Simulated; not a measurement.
# Si$_{4}$C$_{4}$F: geometry relaxation (part 1 of 3)

System: Si$_{4}$C$_{4}$F (slab, 9 atoms in the cell).
Method: DFT PBE, scalar-relativistic, plane waves, PAW, PAW set soft_1, spin-polarised.

The structure derives from an entry of the Crystallography Open Database. The input holds or restrains some coordinates. Figures and captions count atoms from 1; the log counts them from 0 in places.

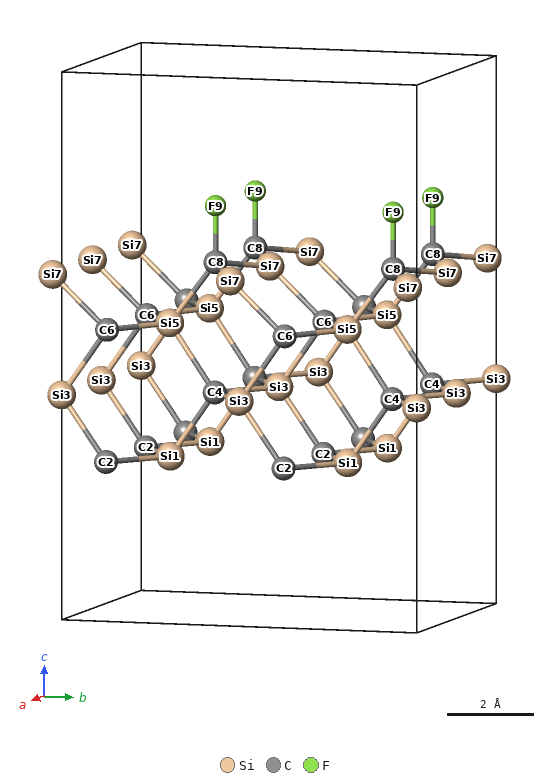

Fig. 1: The input geometry (ball-and-stick view of the 2 × 2 repeat of the cell, with the vacuum cut short, seen slightly off an axis; atoms are numbered from 1 in the order of the input). An atom can appear more than once, as a periodic image.

### The input
```yaml
crystal:
  lattice:
    - [3.0967389835, 0.0, 0.0]
    - [0.0, 4.3794502696, 0.0]
    - [0.0, 0.0, 20.1332068295]
  atoms:
    - { symbol: Si, position: [0.5, 0.5, 0.198676745] }
    - { symbol: C, position: [0.0, 0.25, 0.198676745] }
    - { symbol: Si, position: [0.0, 0.0, 0.2755829977] }
    - { symbol: C, position: [0.5, 0.75, 0.2755829977] }
    - { symbol: Si, position: [0.5, 0.4971400051, 0.3554907352] }
    - { symbol: C, position: [0.0, 0.2559423864, 0.3541649037] }
    - { symbol: Si, position: [0.0, 0.9498903695, 0.41689525] }
    - { symbol: C, position: [0.5, 0.7547379437, 0.428804358] }
    - { symbol: F, position: [0.5, 0.7547379437, 0.4953610676], spin: 1.0 }
basis:
  ecutwfc: 420
kpoints:
  mp_grid: { grid: [9, 6, 1] }
hamiltonian:
  xc: pbe
  pseudopotentials: { kind: paw, paw: { folder: soft_1 } }
scf:
  occupations: { method: gaussian, width: 0.05 }
output:
  forces: true
  eigenvalues: true
  populations: true
  write_density: true
  write_potential: true
  elf: true
  volumetric_format: npy
magnetization:
  spin_polarized: true
relax:
  adjacent_minimum: "off"
  f_tol: 0.025
  max_steps: 16
  constraints: [{ sites: [0, 1, 2, 3, 4, 5, 6, 7] }, { sites: [8], fix: xy }]
efield:
  axis: 3
  dipole_correction: true
  ramp_width: 0.04
```

Run as:
```bash
dft run input.yaml --threads 2 --pin off --max-ram 6144MiB --backend cpu --events-out ev --progress --plain --runs-dir out
```

### Log
```
Engine: dft, x86_64-unknown-linux-gnu
Pseudopotentials: kind: paw
Pseudopotential: Si, paw, valence charge 4, recommended cutoff 420 eV (normal), [file]
Pseudopotential: C, paw, valence charge 4, recommended cutoff 420 eV (normal), [file]
Pseudopotential: F, paw, valence charge 7, recommended cutoff 420 eV (normal), [file]
Functional definition: PBE
  parameter kappa = 0.804
  parameter beta = 0.06672455060314922
  exchange = pbe_x(kappa = kappa, mu = beta*pi^2/3)
  correlation = pbe_c(beta = beta)
Crystal: 9 atoms, lattice volume = 273.047 Å³
Basis set: ecut = 420 eV, 5299 PW (Γ), exchange–correlation on 48×60×270 points (8 copies of the dense FFT grid, shifted against one another)
Bands: 29, of which v1, the nominal top of the filled ones, is band 20 counted from 1 (19 counted from 0)
Symmetry: 2 space group operations
k-points: 20 of 54 (time reversal used)
Non-local potential: Si, projectors of the file, l = 0: 2, l = 1: 2, l = 2: 1
Non-local potential: C, projectors of the file, l = 0: 2, l = 1: 2, l = 2: 1
Non-local potential: F, projectors of the file, l = 0: 2, l = 1: 2, l = 2: 1
PAW form: soft (Blöchl's): semilocal exchange-correlation on the pseudo side does not see the compensation charge
PAW one-centre angular grid: Si, 110 points (default); XC on 64 Gauss nodes
PAW one-centre angular grid: C, 110 points (default); XC on 64 Gauss nodes
PAW one-centre angular grid: F, 110 points (default); XC on 64 Gauss nodes
Initial density: superposition of atomic densities (neutral atoms: chi_scale 0, normalization atom)
Starting moments: Σ|m| = 1 μB on 1 of 9 sites
Initial wavefunctions: pseudopotential atomic-orbital guess
Functional: x = pbe(κ = 0.804, μ = 0.2195149727645171), c = pbe(β = 0.06672455060314922)
SCF iter   1: F=—  HF=-4357.012382 eV  |F-HF|=—  |Δ(HF+E_count)|=         —  Δρ=5.02e-2 (↑4.47e-2 ↓5.02e-2)  dr2=2.82e1  dr2_m=1.04e0  M=0.092 μB ∫|m|=0.199 μB  β_m=0.30  ethr=3.10e-3  p=0.000 e·Å  D=1.16e-7 V/Å  ΔV_dip=-0.00 eV  dr2_dipole=1.08e-1  V_vac-E_F(+/−)=6.61/6.61 eV  ⟨swp⟩=9.9  Hψ=8459  notcnv=0  defer=32
efield: sawtooth ramp at fractional position 0.8270 (placed from the atoms, in the widest stretch of the axis that holds none; the zero of the levels goes with the place), width 0.0400; the density the first Hamiltonian is built on has a dipole p = 0.000 e·Å; the dipole correction subtracts the counter field D = 1.16e-7 V/Å, which shifts the + side's vacuum level by -0.00 eV against the − side's; the planar-averaged density in the ramp window peaks in size at 9.7e-8 e/Å³
preconditioner: auto → LDOS  [metal: Δε(μ)=0.002 eV  Ē_g=12.011 eV  σ=0.050 eV  W_gap=0.03  n_scr=30 (ndim 8)  ℏωp=13.7 eV  f_vac=0.555  D(μ)=3.21/eV (n_scr^D=10)]
spin=Collinear: LDOS preconditioning applied to the charge; magnetization (m = ρ↑ − ρ↓) channel mixes plain (no charge-response kernel on spin).
SCF iter   2: F=—  HF=-4352.125270 eV  |F-HF|=—  |Δ(HF+E_count)|=    4.89e0  Δρ=3.18e-2 (↑2.77e-2 ↓3.18e-2)  dr2=1.13e1  dr2_m=5.67e-1  M=0.085 μB ∫|m|=0.169 μB  β_m=0.30  ethr=3.10e-3  p=0.014 e·Å  D=9.47e-3 V/Å  ΔV_dip=-0.19 eV  dr2_dipole=2.03e-2  V_vac-E_F(+/−)=5.92/6.11 eV  ⟨swp⟩=3.2  Hψ=2656  notcnv=0  defer=154  κ⁻¹=1.0e0(r=1)
SCF iter   3: F=—  HF=-4349.365977 eV  |F-HF|=—  |Δ(HF+E_count)|=    2.76e0  Δρ=1.43e-2 (↑1.28e-2 ↓1.43e-2)  dr2=8.51e-1  dr2_m=3.07e-1  M=0.099 μB ∫|m|=0.155 μB  β_m=0.30  ethr=3.10e-3  p=0.018 e·Å  D=1.16e-2 V/Å  ΔV_dip=-0.23 eV  dr2_dipole=5.25e-2  V_vac-E_F(+/−)=4.85/5.08 eV  ⟨swp⟩=5.2  Hψ=3276  notcnv=0  defer=146  κ⁻¹=2.0e-2(r=2)
SCF iter   4: F=—  HF=-4349.299478 eV  |F-HF|=—  |Δ(HF+E_count)|=   6.65e-2  Δρ=9.85e-3 (↑8.36e-3 ↓9.85e-3)  dr2=2.49e-1  dr2_m=1.66e-1  M=0.117 μB ∫|m|=0.156 μB  β_m=0.30  ethr=2.18e-3  p=0.005 e·Å  D=3.15e-3 V/Å  ΔV_dip=-0.06 eV  dr2_dipole=1.31e-2  V_vac-E_F(+/−)=4.82/4.88 eV  ⟨swp⟩=2.3  Hψ=1704  notcnv=0  defer=145  κ⁻¹=5.7e-3(r=3)
SCF iter   5: F=—  HF=-4349.311194 eV  |F-HF|=—  |Δ(HF+E_count)|=   1.17e-2  Δρ=6.78e-3 (↑5.84e-3 ↓6.78e-3)  dr2=4.93e-2  dr2_m=9.13e-2  M=0.143 μB ∫|m|=0.171 μB  β_m=0.30  ethr=6.38e-4  p=-0.004 e·Å  D=-2.45e-3 V/Å  ΔV_dip=0.05 eV  dr2_dipole=1.35e-4  V_vac-E_F(+/−)=4.77/4.72 eV  ⟨swp⟩=3.8  Hψ=2030  notcnv=0  defer=145  κ⁻¹=2.9e-4(r=4)
SCF iter   6: F=—  HF=-4349.323165 eV  |F-HF|=—  |Δ(HF+E_count)|=   1.20e-2  Δρ=5.07e-3 (↑4.20e-3 ↓5.07e-3)  dr2=2.43e-2  dr2_m=5.05e-2  M=0.157 μB ∫|m|=0.177 μB  β_m=0.30  ethr=1.26e-4  p=0.001 e·Å  D=8.70e-4 V/Å  ΔV_dip=-0.02 eV  dr2_dipole=1.82e-4  V_vac-E_F(+/−)=4.80/4.82 eV  ⟨swp⟩=2.5  Hψ=1797  notcnv=0  defer=145  κ⁻¹=1.4e-4(r=5)
SCF iter   7: F=—  HF=-4349.327856 eV  |F-HF|=—  |Δ(HF+E_count)|=   4.69e-3  Δρ=3.66e-3 (↑3.16e-3 ↓3.66e-3)  dr2=1.05e-2  dr2_m=2.78e-2  M=0.194 μB ∫|m|=0.208 μB  β_m=1.20  ethr=6.23e-5  p=-0.001 e·Å  D=-8.54e-4 V/Å  ΔV_dip=0.02 eV  dr2_dipole=1.75e-3  V_vac-E_F(+/−)=4.81/4.79 eV  ⟨swp⟩=2.9  Hψ=2004  notcnv=0  defer=146
Mixer restart at iter 7: flushing history
spin-set hold released at iteration 7 (site moments contracting): the magnetisation degrees of freedom join the quasi-Newton model from the next iteration; the mixer history was flushed
SCF iter   8: F=—  HF=-4349.336232 eV  |F-HF|=—  |Δ(HF+E_count)|=   8.38e-3  Δρ=1.37e-3 (↑1.37e-3 ↓1.08e-3)  dr2=1.78e-2  dr2_m=2.71e-3  M=0.358 μB ∫|m|=0.365 μB  β_m=0.30  ethr=2.70e-5  p=-0.001 e·Å  D=-7.06e-4 V/Å  ΔV_dip=0.01 eV  dr2_dipole=5.29e-3  V_vac-E_F(+/−)=4.82/4.81 eV  ⟨swp⟩=2.2  Hψ=2050  notcnv=0  defer=144
density mixer auto → msr1: a metal under ldos (density of states about μ 0.77 of a free-electron gas's, 30 screened modes)
SCF iter   9: F=—  HF=-4349.341314 eV  |F-HF|=—  |Δ(HF+E_count)|=   5.08e-3  Δρ=1.31e-3 (↑1.31e-3 ↓1.09e-3)  dr2=2.01e-2  dr2_m=2.72e-3  M=0.392 μB ∫|m|=0.399 μB  β_m=0.65  ethr=2.70e-5  p=-0.001 e·Å  D=-5.02e-4 V/Å  ΔV_dip=0.01 eV  dr2_dipole=6.69e-3  V_vac-E_F(+/−)=4.83/4.82 eV  ⟨swp⟩=1.0  Hψ=1136  notcnv=0  defer=144
SCF iter  10: F=—  HF=-4349.347773 eV  |F-HF|=—  |Δ(HF+E_count)|=   6.46e-3  Δρ=1.37e-3 (↑1.37e-3 ↓9.86e-4)  dr2=2.75e-2  dr2_m=2.74e-3  M=0.440 μB ∫|m|=0.450 μB  β_m=0.82  ethr=2.70e-5  p=-0.000 e·Å  D=-9.81e-5 V/Å  ΔV_dip=0.00 eV  dr2_dipole=1.04e-2  V_vac-E_F(+/−)=4.85/4.85 eV  ⟨swp⟩=1.4  Hψ=1035  notcnv=0  defer=144
SCF iter  11: F=—  HF=-4349.352597 eV  |F-HF|=—  |Δ(HF+E_count)|=   4.82e-3  Δρ=1.28e-3 (↑1.28e-3 ↓9.27e-4)  dr2=1.60e-2  dr2_m=2.69e-3  M=0.483 μB ∫|m|=0.503 μB  β_m=0.91  ethr=2.70e-5  p=0.002 e·Å  D=1.23e-3 V/Å  ΔV_dip=-0.02 eV  dr2_dipole=6.15e-3  V_vac-E_F(+/−)=4.86/4.88 eV  ⟨swp⟩=1.7  Hψ=1092  notcnv=0  defer=144
SCF iter  12: F=—  HF=-4349.360904 eV  |F-HF|=—  |Δ(HF+E_count)|=   8.31e-3  Δρ=9.11e-4 (↑9.11e-4 ↓7.15e-4)  dr2=9.45e-4  dr2_m=1.62e-3  M=0.517 μB ∫|m|=0.582 μB  β_m=0.96  ethr=2.70e-5  p=0.006 e·Å  D=4.24e-3 V/Å  ΔV_dip=-0.09 eV  dr2_dipole=2.68e-4  V_vac-E_F(+/−)=4.87/4.95 eV  ⟨swp⟩=2.6  Hψ=1682  notcnv=0  defer=144
SCF iter  13: F=—  HF=-4349.368053 eV  |F-HF|=—  |Δ(HF+E_count)|=   7.15e-3  Δρ=3.51e-4 (↑3.51e-4 ↓3.02e-4)  dr2=4.09e-4  dr2_m=2.13e-4  M=0.541 μB ∫|m|=0.668 μB  β_m=0.98  ethr=2.42e-6  p=0.010 e·Å  D=6.73e-3 V/Å  ΔV_dip=-0.14 eV  dr2_dipole=4.22e-5  V_vac-E_F(+/−)=4.88/5.02 eV  ⟨swp⟩=3.3  Hψ=2528  notcnv=0  defer=145
SCF iter  14: F=—  HF=-4349.369077 eV  |F-HF|=—  |Δ(HF+E_count)|=   1.02e-3  Δρ=1.72e-4 (↑1.72e-4 ↓1.17e-4)  dr2=2.55e-4  dr2_m=3.26e-5  M=0.557 μB ∫|m|=0.717 μB  β_m=0.92  ethr=1.05e-6  p=0.012 e·Å  D=7.96e-3 V/Å  ΔV_dip=-0.16 eV  dr2_dipole=6.81e-5  V_vac-E_F(+/−)=4.87/5.03 eV  ⟨swp⟩=3.1  Hψ=2463  notcnv=0  defer=145
SCF iter  15: F=—  HF=-4349.369232 eV  |F-HF|=—  |Δ(HF+E_count)|=   1.55e-4  Δρ=8.23e-5 (↑8.23e-5 ↓6.32e-5)  dr2=3.18e-5  dr2_m=1.12e-5  M=0.568 μB ∫|m|=0.737 μB  β_m=0.89  ethr=6.53e-7  p=0.012 e·Å  D=8.10e-3 V/Å  ΔV_dip=-0.16 eV  dr2_dipole=7.21e-6  V_vac-E_F(+/−)=4.87/5.03 eV  ⟨swp⟩=2.2  Hψ=1734  notcnv=0  defer=145
SCF iter  16: F=—  HF=-4349.369298 eV  |F-HF|=—  |Δ(HF+E_count)|=   6.58e-5  Δρ=4.55e-5 (↑4.55e-5 ↓3.53e-5)  dr2=4.11e-6  dr2_m=3.73e-6  M=0.577 μB ∫|m|=0.751 μB  β_m=0.95  ethr=4.01e-8  p=0.012 e·Å  D=8.28e-3 V/Å  ΔV_dip=-0.17 eV  dr2_dipole=8.08e-7  V_vac-E_F(+/−)=4.87/5.03 eV  ⟨swp⟩=27.7  Hψ=16361  notcnv=0
SCF iter  17: F=—  HF=-4349.369324 eV  |F-HF|=—  |Δ(HF+E_count)|=   2.62e-5  Δρ=2.46e-5 (↑2.46e-5 ↓2.08e-5)  dr2=1.48e-6  dr2_m=1.03e-6  M=0.583 μB ∫|m|=0.760 μB  β_m=0.97  ethr=1.05e-8  p=0.013 e·Å  D=8.37e-3 V/Å  ΔV_dip=-0.17 eV  dr2_dipole=9.02e-8  V_vac-E_F(+/−)=4.86/5.03 eV  ⟨swp⟩=17.1  Hψ=12029  notcnv=0
SCF iter  18: F=—  HF=-4349.369332 eV  |F-HF|=—  |Δ(HF+E_count)|=   8.62e-6  Δρ=1.25e-5 (↑1.25e-5 ↓9.30e-6)  dr2=7.13e-7  dr2_m=1.97e-7  M=0.588 μB ∫|m|=0.765 μB  β_m=0.97  ethr=3.78e-9  p=0.013 e·Å  D=8.46e-3 V/Å  ΔV_dip=-0.17 eV  dr2_dipole=6.96e-8  V_vac-E_F(+/−)=4.86/5.03 eV  ⟨swp⟩=16.3  Hψ=11672  notcnv=0
SCF iter  19: F=-4349.369334 eV  HF=-4349.369334 eV  |F-HF|=2.02e-8  |Δ(HF+E_count)|=   1.42e-6  Δρ=3.92e-6 (↑3.92e-6 ↓3.53e-6)  dr2=1.14e-7  dr2_m=1.63e-8  M=0.589 μB ∫|m|=0.767 μB  ethr=1.83e-9  p=0.013 e·Å  D=8.47e-3 V/Å  ΔV_dip=-0.17 eV  dr2_dipole=1.21e-8  V_vac-E_F(+/−)=4.86/5.03 eV  ⟨swp⟩=16.1  Hψ=10838  notcnv=0
SCF 1 converged in 19 iterations: F = -4349.369334 eV  dr2 = 1.14e-7
  greatest PAW one-centre occupation: 0.936 electrons in one spin orbital (limit 2), on the F atom at site 8 (counted from 0), in its partial waves of l = 0
relax step   1: F+E_penalty+E_count = -4349.36933383 eV  Δ(F+E_penalty+E_count) = +0.000e0 eV  max|allowed force component| = 5.404e0 eV/Å  Δτ_max = 0.0000 Å  (19 SCF iters, dr2 threshold 1.56e-5 eV, accepted)
Initial density: handed on by an earlier stage of this run
Starting moments: Σ|m| = 1 μB on 1 of 9 sites; this step starts from the density that it was given
Initial wavefunctions: those handed on with the density
iter 1 solved again at ethr=1.44e-4 eV; its pass at ethr=3.10e-3 eV (dr2=5.63e-2 eV) is discarded
```

Run time: the PBE relaxation behind this (9 atoms in its input) took 72 s of wall time on 2 threads of Intel Xeon 6975P-C (Granite Rapids), with a peak memory of 0.65 GiB. The host was shared, and the program was a development build.
